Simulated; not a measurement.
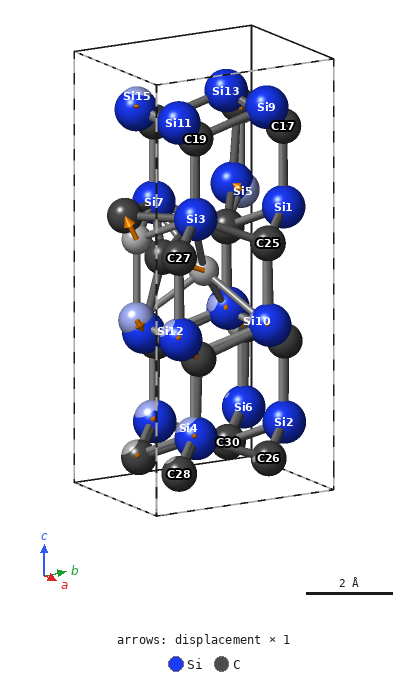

A relaxation of a defect cell of composition Si$_{16}$C$_{17}$. The starting structure is drawn faded, the final one solid; orange arrows show the displacements, at their true length.

A ball-and-stick model of the cell of the calculation (origin shifted), seen slightly off an axis.

Case: C interstitial, charge +0, atoms relaxed.

Computed with DFT PBE, scalar-relativistic, plane waves, PAW. (plane-wave cutoff 420 eV; k-point mesh 2 × 2 × 2; occupations gaussian; smearing width 0.02 eV; no spin polarisation; atoms relaxed in a fixed cell; force threshold 0.02 eV/Å; at most 60 steps)

> Which element moves most?

Carbon: up to 1.10 Å, against 0.33 Å for silicon.

> What happened in the run?

A C atom moves most: 1.10 Å roughly along [−1 −3 1]. By element the largest moves are C 1.10 Å, Si 0.33 Å. The cell doesn't change. Among the contacts that change: C–Si 2.116 → 3.034 Å, C–Si 1.907 → 2.797 Å, C–Si 2.180 → 3.035 Å, C–Si 2.390 → 3.164 Å. New near contacts form, among them: C–C (1.85 → 1.36 Å). Near contacts open, among them: C–Si (1.91 → 2.80 Å), C–Si (2.12 → 3.03 Å), C–Si (2.18 → 3.03 Å). Bond angles that change, for instance: C–Si–C 166.1° → 115.8°, Si–C–Si 92.8° → 125.4°, Si–C–Si 94.6° → 125.4°. After 11 accepted moves (13 points after the start) the energy has fallen by 3.171 eV per cell of the calculation. Largest force component: 2.1 eV/Å at the start, 0.01 eV/Å at the end. The line search rejected the trial steps at points 9, 11 of the run, counted from 0.

Limits of the set-up: the k-point mesh may be coarse for a cell with partly filled bands; the periodic images lie only 6.2 Å apart, so the values are limited by the cell's size.

Time and hardware: a run of the PBE relaxation behind this (33 atoms in its input) took 44 s on 4 threads of Intel Xeon Platinum 8488C (Sapphire Rapids), with a peak memory of 1.2 GiB. The command was `dft run input.yaml --threads 4 --pin off --max-ram 8192MiB --backend cpu --events-out ev --progress --plain --runs-dir out`. The host was shared, and the program was a development build.
